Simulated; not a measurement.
Cu$_{3}$O$_{2}$

Input file:

```
crystal:
  lattice:
    - [-2.022982, 2.022982, 3.673617]
    - [2.022982, -2.022982, 3.673617]
    - [2.022982, 2.022982, -3.673617]
  atoms:
    - { symbol: Cu, position: [0.008646, 0.014122, 0.023824] }
    - { symbol: Cu, position: [0.730476, 0.247799, 0.488209] }
    - { symbol: Cu, position: [0.263405, 0.757175, 0.509104] }
    - { symbol: O, position: [0.504929, -0.003726, 0.501008] }
    - { symbol: O, position: [0.008464, 0.503083, 0.500197] }
hamiltonian:
  xc: pbesol
  pseudopotentials: { kind: paw }
kpoints:
  mp_grid: { grid: [9, 9, 9] }
scf:
  occupations: { method: fermi_dirac, width: 0.05 }
output:
  forces: true
  stress: true
  eigenvalues: true
  write_density: true
  write_potential: true
  elf: true
  volumetric_format: npy
```

Command:

```sh
dft run input.yaml --threads 2 --pin off --max-ram 5632MiB --backend cpu --events-out ev --progress --plain --runs-dir out
```

Below, planes, directions and counts refer to the conventional cell (a = 4.05 Å, b = 4.05 Å, c = 4.66 Å, α = 115.75°, β = 115.75°, γ = 90.00°).

Space group P1; a structure from a database of computed crystals, not necessarily the ambient phase; changed on purpose from its base cell (atoms moved at random by about 0.05 A); not relaxed (largest force 1.2 eV/Å); computed pressure about −5 GPa in this cell.

The calculation used Kohn-Sham DFT of a periodic cell, PBEsol, built-in PAW.

In a PAW calculation such maps are meaningful between the atoms, not at the nuclei.

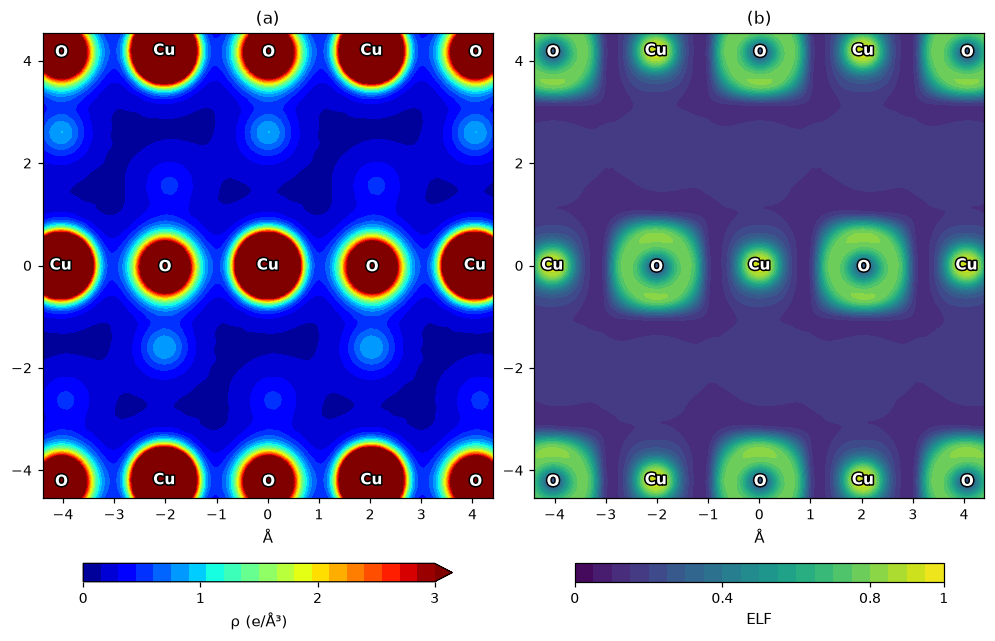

Figure 1. (a) valence pseudo-density; (b) electron localisation function on the (011̄) plane of the conventional cell.

Describe what can be read from this map.

Answer.
- The plane passes through Cu and O nuclei.
- Atoms just off the plane (Cu, 0.8 Å away) can leave unmarked features too.
- Cu–O (2.01 Å): ρ at the midpoint is about 0.56 e/Å³; the ELF peaks at about 0.75 in the valence shell of O, 0.6 Å from its nucleus, and is about 0.20 at the midpoint (no shared electron pair shows on this line).
- Between the atoms the lowest density in this plane is 0.1 e/Å³.
- The features right at Cu lie inside the PAW spheres, where the map follows smoothed inner orbitals and isn't to be read closely.

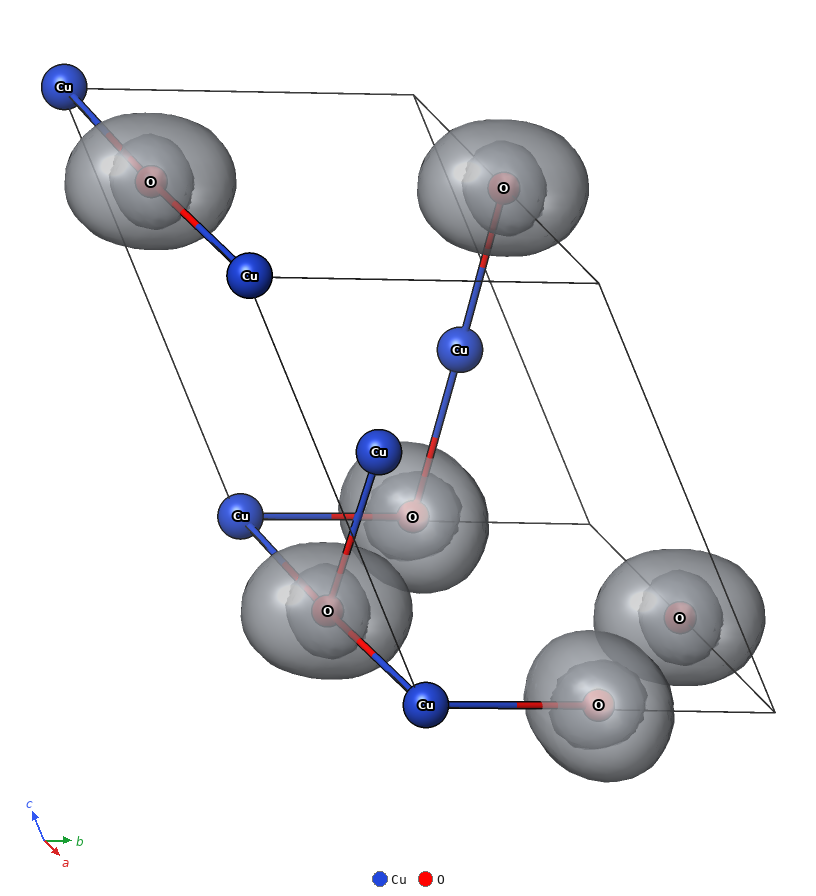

Figure 2. Isosurface of the ELF at 0.75 (grey), seen at an oblique angle. Only the valence region is drawn (cores and ρ < 0.01 e/Å³ removed). Sticks mark near contacts.

Where are the electrons localised?

Answer. The ELF exceeds this value in two regions wrapped around O (the valence shell of each), counted in one cell of 5 atoms. Any copies at cell faces, edges or corners count once. Profiles from the grid: Cu–O (1.80 Å): the ELF peaks at about 0.80 in the valence shell of O, 0.6 Å from its nucleus, and is about 0.25 at the midpoint: no localised pair shows between them. Cu–O (1.84 Å): the ELF peaks at about 0.80 in the valence shell of O, 0.6 Å from its nucleus, and is about 0.25 at the midpoint (no shared electron pair shows on this line).

Does the calculation make it a metal, or give it a gap?

Answer. It has no gap at the Fermi level in this calculation; for some compounds with open d or f shells that is a failure of the functional, or of the magnetic order tried, and not a property.
